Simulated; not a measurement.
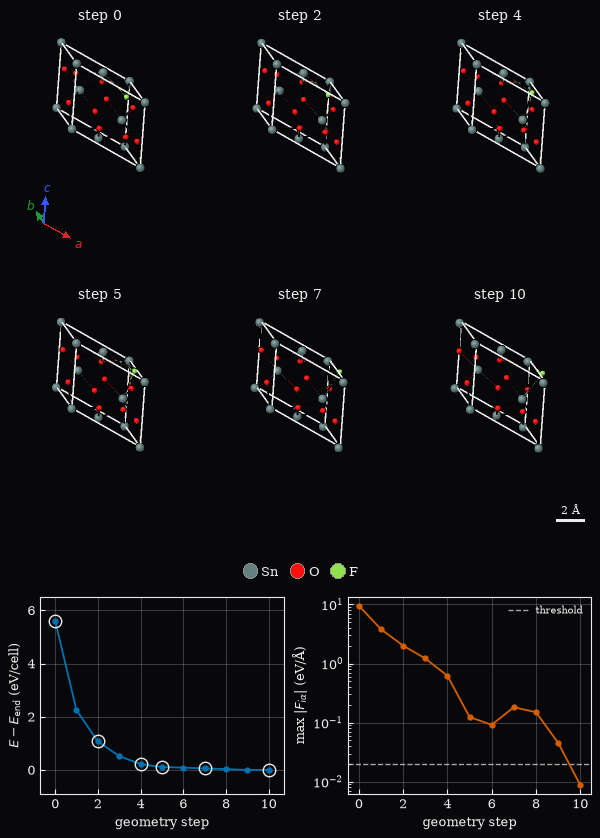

Frames of a relaxation of a defect cell of composition Sn$_{4}$O$_{8}$F (cell charge −1), marked on the history of the run. Style: ball-and-stick. Shown: the cell of the calculation, slightly off an axis.

Case: F interstitial, charge -1, atoms relaxed.

Computed with DFT PBE, scalar-relativistic, plane waves, PAW.

The input:
```yaml
crystal:
  lattice:
    - [0.0, 4.827190347, -3.2381522497]
    - [0.0, -4.827190347, -3.2381522497]
    - [-4.827190347, 0.0, 3.2381522497]
  atoms:
    - { symbol: Sn, position: [0.25, 0.75, 0.5] }
    - { symbol: Sn, position: [0.75, 0.25, 0.5] }
    - { symbol: Sn, position: [0.0, 0.0, 1.0] }
    - { symbol: Sn, position: [0.5, 0.5, 1.0] }
    - { symbol: O, position: [0.5565765234, 0.75, 0.8065765234] }
    - { symbol: O, position: [0.0565765234, 0.25, 0.8065765234] }
    - { symbol: O, position: [0.9434234766, 0.75, 0.1934234766] }
    - { symbol: O, position: [0.4434234766, 0.25, 0.1934234766] }
    - { symbol: O, position: [0.5, 0.1934234766, 0.6934234766] }
    - { symbol: O, position: [0.0, 0.6934234766, 0.6934234766] }
    - { symbol: O, position: [0.5, 0.8065765234, 0.3065765234] }
    - { symbol: O, position: [0.0, 0.3065765234, 0.3065765234] }
    - { symbol: F, position: [0.851703637, 0.4991066972, 0.833723084] }
total_charge: -1
basis:
  ecutwfc: 420
  xc_grid: 2
kpoints:
  mp_grid: { grid: [3, 3, 3], shift: [0.0, 0.0, 0.0] }
hamiltonian:
  xc: pbe
scf:
  occupations: { method: gaussian, width: 0.02 }
output:
  forces: true
  stress: false
  eigenvalues: true
  write_density: true
  write_potential: true
  elf: true
  volumetric_format: npy
relax:
  adjacent_minimum: "off"
  f_tol: 0.02
  max_steps: 60
```

Run as
```bash
dft run input.yaml --threads 4 --pin off --max-ram 8192MiB --backend cpu --events-out ev --progress --plain --runs-dir out
```

> What happens along the run?

Over 10 geometry steps the energy falls by 5.612 eV per cell of the calculation. The largest force component goes from 9.5 to 0.0088 eV/Å. The atom that moves furthest is F13 (1.21 Å roughly along [2 1 1]). Largest moves by element: F 1.21 Å, O 0.49 Å, Sn 0.20 Å. The lattice vectors keep their values. Near-neighbour distances that change, for instance: Sn4–F13 3.586 → 2.459 Å, Sn4–F13 (another image) 2.519 → 3.513 Å, Sn1–F13 3.294 → 2.454 Å, Sn2–F13 1.762 → 2.463 Å. Among the angles between lasting bonds that change: Sn2–F13–Sn3 126.9° → 95.2°, O6–Sn4–O11 90.0° → 112.0°, O7–Sn4–O11 90.0° → 74.9°. From step 0 to 2: O7 moves most (0.39 Å), energy −4.541 eV per cell of the calculation. From step 2 to 4: F13 moves most (0.39 Å), energy −0.853 eV per cell of the calculation. From step 4 to 5: F13 moves most (0.20 Å), energy −0.108 eV per cell of the calculation. From step 5 to 7: F13 moves most (0.40 Å), energy −50.9 meV per cell of the calculation. From step 7 to 10: F13 moves most (0.38 Å), energy −58.6 meV per cell of the calculation.

Limits of the set-up: the periodic images lie only 5.8 Å apart, so the values are limited by the cell's size; the cell is charged, on a uniform background, and energies carry no finite-size correction.

Run time: a run of the PBE relaxation behind this (13 atoms in its input) needed 60 s of wall time on 4 threads of Intel Xeon Platinum 8488C (Sapphire Rapids), with a peak memory of 0.65 GiB. The host was shared, so the time is rough. The program was a development build.
